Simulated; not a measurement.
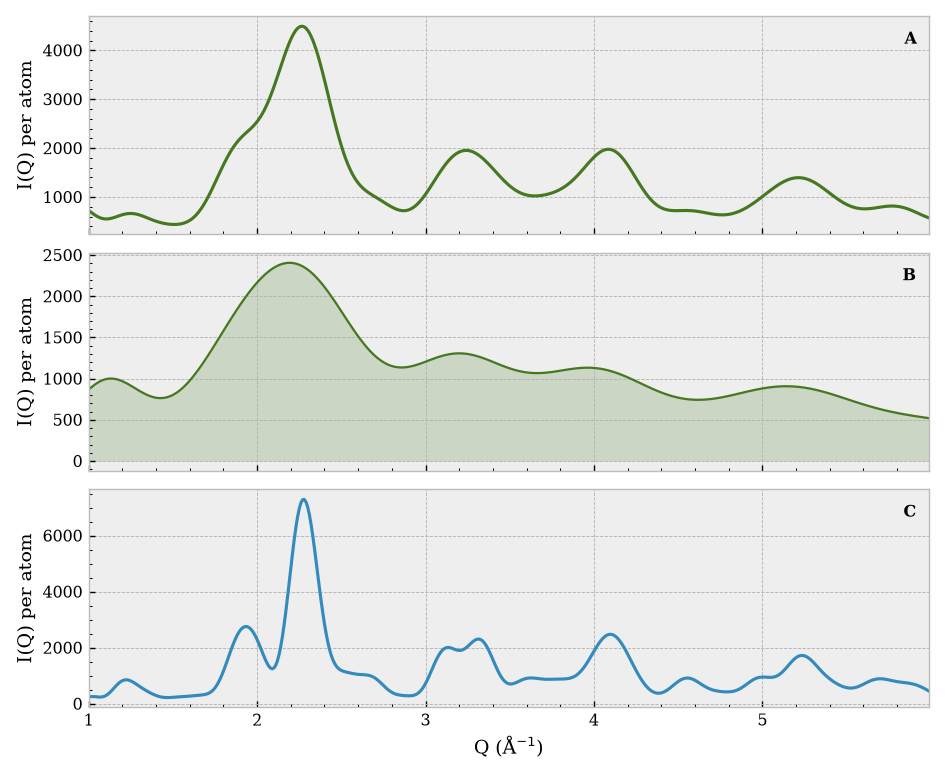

X-ray scattering of spheres cut from the crystal structure of GdBr (P-3m1, a = 3.787 Å, b = 3.787 Å, c = 10.157 Å, α = 90.00°, β = 90.00°, γ = 120.00°), calculated atom by atom with the Debye equation (B = 0.5 Å², no relaxation of the surface). Structure used: the geometry relaxed with DFT PBEsol, scalar-relativistic, plane waves, PAW.

### The spheres are 10, 20 and 36 Å across. Which curve is which?

curve A: 20 Å (123 atoms); curve B: 10 Å (17 atoms); curve C: 36 Å (799 atoms). Peak widths go roughly as 2π/D, so the largest sphere has the sharpest peaks.

### Index the main peaks of the largest sphere.

Q ≈ 1.93 Å⁻¹: 100 + 101/011; Q ≈ 2.28 Å⁻¹: 102/012; Q ≈ 3.31 Å⁻¹: 110; Q ≈ 4.10 Å⁻¹: 202/022 + 114 + 016; Q ≈ 4.55 Å⁻¹: 115 + 024; Q ≈ 5.24 Å⁻¹: 212/122 + 108/018.

Run time: the PBEsol cell relaxation behind this (4 atoms in its input) took 2.4 min (wall time) on 4 threads (processor not recorded). The program was a development build.
